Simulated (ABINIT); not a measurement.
## Run report: FeO, hubbard response calculation (part 3 of 3)

Continued. System: FeO (4 atoms in the cell). Method: Kohn-Sham DFT of a periodic cell, PBEsol, DFT+U, unnamed-code PAW PBE default generated set, frozen core, spin-polarised (ABINIT 10.8.3); cutoff 435.38 eV, 4×4×2 k-mesh, fermi-dirac of 0.05 eV, collinear spins. The structure derives from a Materials Project entry.

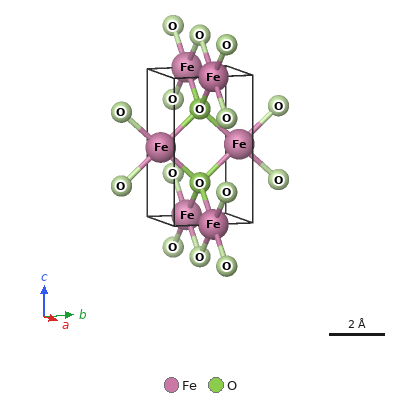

The input geometry (ball-and-stick view of the cell of the calculation, seen slightly off an axis; neighbours outside the cell are drawn fainter). An atom can appear more than once, as a periodic image.

### Output, continued
```
--- !ResultsGS
iteration_state: {dtset: 2, }
comment   : Summary of ground state results
lattice_vectors:
- [  5.7559017,   0.0000000,   0.0000000, ]
- [  0.0000000,   5.7559017,   0.0000000, ]
- [  0.0000000,   0.0000000,  10.3258632, ]
lattice_lengths: [   5.75590,    5.75590,   10.32586, ]
lattice_angles: [ 90.000,  90.000,  90.000, ] # degrees, (23, 13, 12)
lattice_volume:   3.4210002E+02
convergence: {deltae:  3.411E-12, res2:  1.058E-10, residm:  8.656E-11, diffor: null, }
etotal    :  -2.80841071E+02
entropy   :   0.00000000E+00
fermie    :   2.05137742E-01
cartesian_stress_tensor: # hartree/bohr^3
- [  5.74344302E-04,  -1.22107800E-11,   3.71436613E-12, ]
- [ -1.22107800E-11,   5.76068061E-04,   7.48168640E-12, ]
- [  3.71436613E-12,   7.48168640E-12,   7.09552692E-04, ]
pressure_GPa:  -1.8241E+01
xred      :
- [  5.0000E-01,   0.0000E+00,   5.0000E-01, Fe]
- [  0.0000E+00,   5.0000E-01,   0.0000E+00, Fe]
- [  5.0000E-01,   5.0000E-01,   2.5000E-01,  O]
- [  5.0000E-01,   5.0000E-01,   7.5000E-01,  O]
cartesian_forces: # hartree/bohr
- [  3.41682904E-08,   5.08340292E-08,   5.24288145E-08, ]
- [  4.66732863E-07,   5.01596052E-08,   4.95754560E-08, ]
- [ -2.50562443E-07,  -4.99806075E-08,   1.75807963E-04, ]
- [ -2.50338710E-07,  -5.10130269E-08,  -1.75909967E-04, ]
force_length_stats: {min:   8.06247554E-08, max:   1.75910152E-04, mean:   8.80677391E-05, }
...

 Integrated electronic and magnetization densities in atomic spheres:
 ------------------------------------------------------------------------------------------------------------
 Radius=ratsph(iatom), smearing ratsm=  0.0000. Diff(up-dn)=approximate z local magnetic moment.
    Atom    Radius    up_density   dn_density  Total(up+dn)  Diff(up-dn)
    1 Fe   2.63806     9.475549     6.061409     15.536958     3.414140
    2 Fe   2.63806     6.074552     9.470619     15.545171    -3.396067
    3  O   1.79524     2.827044     2.827159      5.654203    -0.000116
    4  O   1.79524     2.827044     2.827159      5.654203    -0.000116
 ------------------------------------------------------------------------------------------------------------
  Sum:                21.204188    21.186347     42.390535     0.017841
 Total magnetization (from the atomic spheres):                0.017841
 Total magnetization (exact up - dn):                          0.017853

 ---------- DFT+U DATA ---------------------------------------------------

 ====== For Atom     1, occupations for correlated orbitals. lpawu =   2

 Atom   1. Occ. for lpawu and for spin  1 =   4.72326
 Atom   1. Occ. for lpawu and for spin  2 =   1.29410
 => On atom   1,  local Mag. for lpawu is       -3.429167

 == Occupation matrix for correlated orbitals:

 Occupation matrix for spin  1
     0.96213    0.00000    0.00000    0.00000   -0.00000
     0.00000    0.92833    0.00000    0.00000   -0.00000
     0.00000    0.00000    0.95472   -0.00000    0.02472
     0.00000    0.00000   -0.00000    0.96188   -0.00000
    -0.00000   -0.00000    0.02472   -0.00000    0.91620

 Occupation matrix for spin  2
     0.13928    0.00000    0.00000    0.00000   -0.00000
     0.00000    0.24443    0.00000   -0.00000   -0.00000
     0.00000    0.00000    0.19880   -0.00000   -0.18151
     0.00000   -0.00000   -0.00000    0.22629   -0.00000
    -0.00000   -0.00000   -0.18151   -0.00000    0.48531

 ====== For Atom     2, occupations for correlated orbitals. lpawu =   2

 Atom   2. Occ. for lpawu and for spin  1 =   1.31033
 Atom   2. Occ. for lpawu and for spin  2 =   4.72359
 => On atom   2,  local Mag. for lpawu is        3.413260

 == Occupation matrix for correlated orbitals:

 Occupation matrix for spin  1
     0.14075    0.00000    0.00000    0.00000    0.00000
     0.00000    0.23340    0.00000   -0.00000    0.00000
     0.00000    0.00000    0.20330    0.00000    0.17980
     0.00000   -0.00000    0.00000    0.24488    0.00000
     0.00000    0.00000    0.17980    0.00000    0.48800

 Occupation matrix for spin  2
     0.96240    0.00000   -0.00000    0.00000    0.00000
     0.00000    0.96201   -0.00000   -0.00000   -0.00000
    -0.00000   -0.00000    0.95495    0.00000   -0.02470
     0.00000   -0.00000    0.00000    0.92773    0.00000
     0.00000   -0.00000   -0.02470    0.00000    0.91650

 ---------- calculate U, (J) start ----------

 All pawujat  ok and equal to   1
 macro_uj=1 and nspden=2: standard determination of Hubbard U-parameter

*********************************************************************
************************  Linear Response U  ************************

 Info printed for perturbed atom:    1

  Perturbations           Occupations
 --------------- -----------------------------
    alpha [eV]     Unscreened      Screened
 --------------- -----------------------------
   0.0000000000   6.0324921071   6.0324921071
   0.1000000000   5.9888280121   6.0173656302

                    Scalar response functions:
                    Chi0 [eV^-1]:     -0.97031
                    Chi [eV^-1]:      -0.15126

 The scalar U from the two-point regression scheme is   5.58033 eV.
*********************************************************************
*********************************************************************
Note: For more reliable linear regressions of the response
matrices, it is advised that you have more than two points.
See the LRUJ protocol for more information.

 URES      ii    nat       r_max    U(J)[eV]   U_ASA[eV]   U_inf[eV]
 URES       1      2     6.57430     2.90633     2.80045     2.63683
 URES       2     16    13.14850     5.16929     4.98098     4.68996
 URES       3     54    19.72280     5.11755     4.93113     4.64302
 URES       4    128    26.29710     6.22076     5.99415     5.64393
 URES       5    250    32.87140     3.53971     3.41077     3.21148

 ---------- calculate U, (J) end --------------

================================================================================

 ----iterations are completed or convergence reached----

 Mean square residual over all n,k,spin=   25.951E-14; max=  86.560E-12
 reduced coordinates (array xred) for    4 atoms
       0.500000000000      0.000000000000      0.500000000000
       0.000000000000      0.500000000000      0.000000000000
       0.500000000000      0.500000000000      0.250000000000
       0.500000000000      0.500000000000      0.750000000000
 rms dE/dt=  7.4134E-04; max dE/dt=  1.8159E-03; dE/dt below (all hartree)
    1      -0.000000487278     -0.000000584125     -0.000001067004
    2      -0.000002977077     -0.000000580243     -0.000001037541
    3       0.000001151604     -0.000000003846     -0.001815894609
    4       0.000001150317      0.000000002097      0.001815896628

 cartesian coordinates (angstrom) at end:
    1      1.52294600005464     0.00000000000000     2.73210575165745
    2      0.00000000000000     1.52294600005464     0.00000000000000
    3      1.52294600005464     1.52294600005464     1.36605287582872
    4      1.52294600005464     1.52294600005464     4.09815862748617

 cartesian forces (hartree/bohr) at end:
    1      0.00000003416829     0.00000005083403     0.00000005242881
    2      0.00000046673286     0.00000005015961     0.00000004957546
    3     -0.00000025056244    -0.00000004998061     0.00017580796257
    4     -0.00000025033871    -0.00000005101303    -0.00017590996684
 frms,max,avg= 7.1794334E-05 1.7590997E-04   5.049E-08  5.065E-08  5.090E-08 h/b

 cartesian forces (eV/Angstrom) at end:
    1      0.00000175700414     0.00000261399088     0.00000269599804
    2      0.00002400036878     0.00000257931060     0.00000254927244
    3     -0.00001288443885    -0.00000257010617     0.00904040892012
    4     -0.00001287293406    -0.00000262319532    -0.00904565419060
 frms,max,avg= 3.6918131E-03 9.0456542E-03   2.596E-06  2.604E-06  2.618E-06 e/A
 length scales=  1.000000000000  1.000000000000  1.000000000000 bohr
              =  0.529177210544  0.529177210544  0.529177210544 angstroms
 Fermi (or HOMO) energy (hartree) =   0.20514   Average Vxc (hartree)=  -0.39971
 Magnetization (Bohr magneton)=  1.78526134E-02
 Total spin up =  2.20089263E+01   Total spin down =  2.19910737E+01
 Eigenvalues (hartree) for nkpt=  20  k points, SPIN UP:
 kpt#   1, nband= 28, wtk=  0.03125, kpt=  0.0000  0.0000  0.0000 (reduced coord)
  -3.08968   -2.94270   -1.85290   -1.85219   -1.83192   -1.70282   -1.70250   -1.70038
  -0.51647   -0.47937   -0.08700   -0.00869    0.01926    0.06186    0.06831    0.06878
   0.07333    0.08925    0.09145    0.10738    0.13055    0.17754    0.20766    0.23023
   0.25092    0.25094    0.28994    0.37453
      occupation numbers for kpt#   1
   1.00000    1.00000    1.00000    1.00000    1.00000    1.00000    1.00000    1.00000
   1.00000    1.00000    1.00000    1.00000    1.00000    1.00000    1.00000    1.00000
   1.00000    1.00000    1.00000    1.00000    1.00000    1.00000    0.20187    0.00000
   0.00000    0.00000    0.00000    0.00000
 prteigrs : prtvol=0 or 1, do not print more k-points.

 Eigenvalues (hartree) for nkpt=  20  k points, SPIN DOWN:
 kpt#   1, nband= 28, wtk=  0.03125, kpt=  0.0000  0.0000  0.0000 (reduced coord)
  -3.08488   -2.94657   -1.84842   -1.84737   -1.82719   -1.70649   -1.70628   -1.70425
  -0.51646   -0.47937   -0.08695   -0.00857    0.01942    0.06244    0.06816    0.06895
   0.07390    0.08924    0.09195    0.10812    0.13021    0.17804    0.20814    0.23045
   0.25127    0.25140    0.28994    0.37468
      occupation numbers for kpt#   1
   1.00000    1.00000    1.00000    1.00000    1.00000    1.00000    1.00000    1.00000
   1.00000    1.00000    1.00000    1.00000    1.00000    1.00000    1.00000    1.00000
   1.00000    1.00000    1.00000    1.00000    1.00000    1.00000    0.16333    0.00000
   0.00000    0.00000    0.00000    0.00000
 prteigrs : prtvol=0 or 1, do not print more k-points.

--- !EnergyTerms
iteration_state     : {dtset: 2, }
comment             : Components of total free energy in Hartree
kinetic             :  3.75769656710197E+01
hartree             :  9.11926275253958E+01
xc                  : -1.35870976536665E+01
Ewald energy        : -1.69884035869354E+02
psp_core            :  7.57668344367847E+00
local_psp           : -2.31660064070974E+02
PAW spherical_terms : -2.07721987078817E+00
internal            : -2.80862140824689E+02
'-kT*entropy'       : -1.04264072044870E-03
total_energy        : -2.80863183465410E+02
total_energy_eV     : -7.64267656755309E+03
...

--- !EnergyTermsDC
iteration_state     : {dtset: 2, }
comment             : '"Double-counting" decomposition of free energy'
band_energy         : -3.37736291380824E+01
Ewald energy        : -1.69884035869354E+02
psp_core            :  7.57668344367847E+00
xc_dc               : -8.72764977907480E+01
PAW spherical_terms :  2.51745134802952E+00
internal            : -2.80840028006477E+02
'-kT*entropy'       : -1.04264072044870E-03
total_energy_dc     : -2.80841070647197E+02
total_energy_dc_eV  : -7.64207484711572E+03
...

--- !EnergyTermsWithPAWCore
iteration_state     : {dtset: 2, }
comment             : 'Components of total free energy, including PAW core contributions'
Total energy        : -2.67466600331185E+03
Total energy DC     : -2.67464389049364E+03
Total energy (eV)   : -7.27813696951131E+04
Total energy DC (eV): -7.27807679746757E+04
...

 Cartesian components of stress tensor (hartree/bohr^3)
  sigma(1 1)=  5.74344302E-04  sigma(3 2)=  7.48168640E-12
  sigma(2 2)=  5.76068061E-04  sigma(3 1)=  3.71436613E-12
  sigma(3 3)=  7.09552692E-04  sigma(2 1)= -1.22107800E-11

-Cartesian components of stress tensor (GPa)         [Pressure= -1.8241E+01 GPa]
- sigma(1 1)=  1.68977928E+01  sigma(3 2)=  2.20118813E-07
- sigma(2 2)=  1.69485075E+01  sigma(3 1)=  1.09280424E-07
- sigma(3 3)=  2.08757609E+01  sigma(2 1)= -3.59253552E-07

== END DATASET(S) ==============================================================
================================================================================

 -outvars: echo values of variables after computation  --------
            acell      1.0000000000E+00  1.0000000000E+00  1.0000000000E+00 Bohr
           etotal1    -2.8088540879E+02
           etotal2    -2.8084107065E+02
            fcart1     4.2362257223E-08  4.1886074213E-08  6.2515821607E-08
                       4.6780331884E-07  5.4087365370E-08  4.8093765318E-08
                      -2.5518793056E-07 -4.7853013482E-08 -1.5755147488E-04
                      -2.5497764551E-07 -4.8120426101E-08  1.5744086529E-04
            fcart2     3.4168290432E-08  5.0834029247E-08  5.2428814460E-08
                       4.6673286270E-07  5.0159605176E-08  4.9575455985E-08
                      -2.5056244290E-07 -4.9980607474E-08  1.7580796257E-04
                      -2.5033871023E-07 -5.1013026949E-08 -1.7590996684E-04
            rprim      5.7559016893E+00  0.0000000000E+00  0.0000000000E+00
                       0.0000000000E+00  5.7559016893E+00  0.0000000000E+00
                       0.0000000000E+00  0.0000000000E+00  1.0325863235E+01
           strten1     5.8599401729E-04  5.8470888493E-04  7.2037584084E-04
                       1.4556043678E-11  8.2252080072E-14 -1.0707611808E-12
           strten2     5.7434430217E-04  5.7606806110E-04  7.0955269208E-04
                       7.4816863976E-12  3.7143661273E-12 -1.2210780048E-11
           xangst      1.5229460001E+00  0.0000000000E+00  2.7321057517E+00
                       0.0000000000E+00  1.5229460001E+00  0.0000000000E+00
                       1.5229460001E+00  1.5229460001E+00  1.3660528758E+00
                       1.5229460001E+00  1.5229460001E+00  4.0981586275E+00
             xred      5.0000000000E-01  0.0000000000E+00  5.0000000000E-01
                       0.0000000000E+00  5.0000000000E-01  0.0000000000E+00
                       5.0000000000E-01  5.0000000000E-01  2.5000000000E-01
                       5.0000000000E-01  5.0000000000E-01  7.5000000000E-01
 Calculation completed.
```

### File lruj.log
```
.Version 10.8.3 of LRUJ
--------------------------------------------------------|---------------------------------------
 Linear:        -0.9860103    -0.1518683     5.5704650  |    0.0009063    0.0000348    0.0017752
*************************************************************************************************
*************************************************************************************************
```

This output came from the following input.

### The input
```
# Datasets
ndtset 2

# Pseudopotentials
pp_dirpath "./"
pseudos "Fe.GGA_PBE-dft.xml, O.GGA_PBE-dft.xml"

# Structure
acell 3*1.0
rprim
     5.7559016893     0.0000000000     0.0000000000
     0.0000000000     5.7559016893     0.0000000000
     0.0000000000     0.0000000000    10.3258632353
ntypat 2
znucl 26 8
natom 4
typat 1 1 2 2
xred
            1/2            0.0            1/2
            0.0            1/2            0.0
            1/2            1/2            1/4
            1/2            1/2            3/4

# Plane-wave basis
ecut 16.0
pawecutdg 32.0
pawxcdev 0
pawovlp 30

# k points
kptopt 2
ngkpt 4 4 2
nshiftk 1
shiftk 0.0 0.0 0.0

# Exchange and correlation
ixc -116133

# Bands and occupations
nband 28
occopt 3
tsmear 0.00183747

# Spin
nsppol 2
spinat
     0.0000000000     0.0000000000     3.0000000000
     0.0000000000     0.0000000000    -3.0000000000
     0.0000000000     0.0000000000     0.0000000000
     0.0000000000     0.0000000000     0.0000000000
nsym 1

# DFT+U
usepawu 1
lpawu 2 -1
upawu 0.0 0.0 eV
jpawu 0.0 0.0 eV
dmatpuopt 3

# SCF cycle
nstep 120
tolvrs 1.0e-9

# Output
prteig 0
prtebands 0
prtden 0
prtwf 0

# Linear response
irdwfk 1
macro_uj 1
pawujat 1
pawujv1 -0.1 eV
pawujv2 0.1 eV
```

### File gs.abi
```
# Pseudopotentials
pp_dirpath "./"
pseudos "Fe.GGA_PBE-dft.xml, O.GGA_PBE-dft.xml"

# Structure
acell 3*1.0
rprim
     5.7559016893     0.0000000000     0.0000000000
     0.0000000000     5.7559016893     0.0000000000
     0.0000000000     0.0000000000    10.3258632353
ntypat 2
znucl 26 8
natom 4
typat 1 1 2 2
xred
            1/2            0.0            1/2
            0.0            1/2            0.0
            1/2            1/2            1/4
            1/2            1/2            3/4

# Plane-wave basis
ecut 16.0
pawecutdg 32.0
pawxcdev 0
pawovlp 30

# k points
kptopt 2
ngkpt 4 4 2
nshiftk 1
shiftk 0.0 0.0 0.0

# Exchange and correlation
ixc -116133

# Bands and occupations
nband 28
occopt 3
tsmear 0.00183747

# Spin
nsppol 2
spinat
     0.0000000000     0.0000000000     3.0000000000
     0.0000000000     0.0000000000    -3.0000000000
     0.0000000000     0.0000000000     0.0000000000
     0.0000000000     0.0000000000     0.0000000000
nsym 1

# DFT+U
usepawu 1
lpawu 2 -1
upawu 0.0 0.0 eV
jpawu 0.0 0.0 eV
dmatpuopt 3

# SCF cycle
nstep 120
tolvrs 1.0e-9

# Output
prteig 0
prtebands 0
prtden 0
```

Command:
```bash
abinit gs.abi > log 2>&1
ln -s gso_WFK runi_DS1_WFK
ln -s gso_WFK runi_DS2_WFK
abinit run.abi > log 2>&1
lruj runo_DS1_LRUJ.nc runo_DS2_LRUJ.nc > lruj.log 2>&1
```

### Key numbers

- outcome: converged
- space group (tolerance 0.01 Å): P4₂/mmc (131)
- electrons treated: 44
- free energy: −7642.6773 eV
- Fermi energy: 5.556 eV
- gap on the k-point mesh: none (metallic)
- net moment of the cell: 0.00 μB
- pressure: −18.39 GPa
- largest force (length of the vector): under 0.001 eV/Å
- hardware: 1 thread of Arm Neoverse V2, 112 GiB of memory available, shared host
- wall time: 14 min
- peak memory: 0.38 GiB

### Notes

Points of doubt noted for this run: cell small for linear response; libxc opposed gradients. The k-point mesh may be coarse for a cell of this size, so the results may not be converged.
